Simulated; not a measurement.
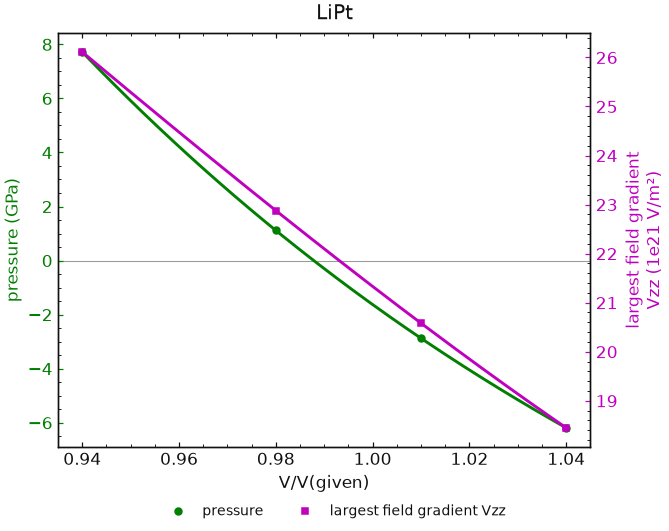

The plot gives the computed pressure and largest field gradient Vzz against V/V(given) for LiPt, space group P-6m2 (No. 187).

Cell as given: a = 2.728 Å, b = 2.728 Å, c = 4.226 Å, α = 90.00°, β = 90.00°, γ = 120.00°; 2 atoms.

Calculation: periodic Kohn-Sham DFT of a crystal at fixed atoms, scaled to the stated factor times the given cell; pressure positive in compression. Level: PBEsol.

```
       setting             value
        method  all-electron PAW
    relativity            scalar
        k mesh          17×17×10
   occupations       Fermi–Dirac
smearing width           0.03 eV
       nucleus          Gaussian
```

V(given) is 13.62 Å³/atom.

The numbers behind the figure:

| V/V(given) | pressure (GPa) | largest field gradient Vzz (1e21 V/m²) |
| --- | --- | --- |
| 0.94 | 7.7 | 26.111 |
| 0.98 | 1.1 | 22.878 |
| 1.01 | −2.9 | 20.581 |
| 1.04 | −6.2 | 18.447 |

Note: field gradient without spin-orbit coupling on heavy atoms; no gap: field gradients move with the k mesh; no spin-orbit coupling on heavy atoms; the atomic fractions, and in a volume scan the shape, are frozen while scaling, which makes layered, chain and framework solids too stiff.

Timing: 4 timed runs behind this (inputs of 2 atoms) needed 37 to 45 s of wall time each, on one thread of Intel Xeon Platinum 8259CL (Skylake/Cascade Lake). Launch command: `dft run input.yaml --threads 1 --pin off --max-ram 3072MiB --backend cpu --events-out ev --progress --plain --runs-dir out`. The hosts were shared, so the times are rough. The program was a development build.
